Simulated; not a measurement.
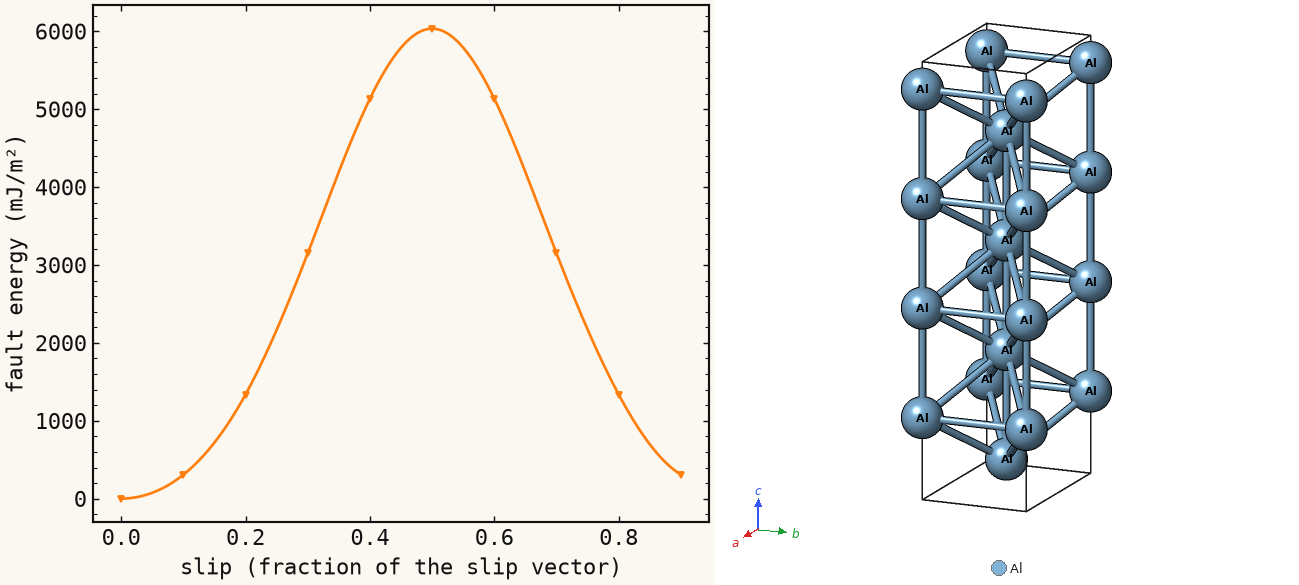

The plot gives the computed fault energy against slip for Al, space group Fm-3m (No. 225). The cell is drawn beside the plot.

Starting cell:
```
CELL_PARAMETERS angstrom
3.98273 0.00000 0.00000
0.00000 1.99136 -1.99136
0.00000 7.96545 7.96545
ATOMIC_POSITIONS crystal
Al 0.00000 0.00000 0.93750
Al 0.50000 0.50000 0.06250
Al 0.00000 0.00000 0.18750
Al 0.50000 0.50000 0.31250
Al 0.00000 0.00000 0.43750
Al 0.50000 0.50000 0.56250
Al 0.00000 0.00000 0.68750
Al 0.50000 0.50000 0.81250
```

Computed with an electronic-structure code: rigid slide of a crystal across a plane by tilting cell vector c, one fault a cell, unrelaxed, by plane-wave density functional theory with PAW datasets, free energies less that of the undisturbed cell; scalar-relativistic. Level: PBE with D3(BJ), no spin polarisation.

- wave cutoff: 420 eV
- k mesh: 15×21×6
- occupations: Gaussian
- smearing width: 0.15 eV
- k shift: (0, 0, 0) (mesh steps)
- start: relaxed
- height of the cut: 0 (fraction of cell vector c)
- slip vector: (1, 0) (multiples of cell vectors a and b)

The points at slip 0.6, 0.7, 0.8 and 0.9 follow from computed ones by symmetry.

How high is the barrier to slip, and is there a metastable fault?

Answer. The highest fault energy among the points, the barrier to rigid slip along this vector, is 6030 mJ/m² at slip 0.5; no local minimum, hence no metastable fault, shows among the points.

What does the calculation give for the spacing at cut?

Answer. 1.41 Å.

The computed values:

| slip (fraction of the slip vector) | fault energy (mJ/m²) |
| --- | --- |
| 0.0 | 0.0 |
| 0.1 | 307.6 |
| 0.2 | 1337.2 |
| 0.3 | 3149.5 |
| 0.4 | 5134.7 |
| 0.5 | 6034.8 |
| 0.6 | 5134.7 |
| 0.7 | 3149.5 |
| 0.8 | 1337.2 |
| 0.9 | 307.6 |

Cost: 6 of the runs behind this (PBE+D3(BJ) single point; inputs of 8 atoms) took 13 to 19 s of wall time each (median 18 s), on 2 threads of Intel Xeon 6975P-C (Granite Rapids). Launch command: `dft run input.yaml --threads 2 --pin off --max-ram 5120MiB --backend cpu --events-out ev --progress --plain --runs-dir out`. The hosts were shared, so the times are rough. The program was a development build.
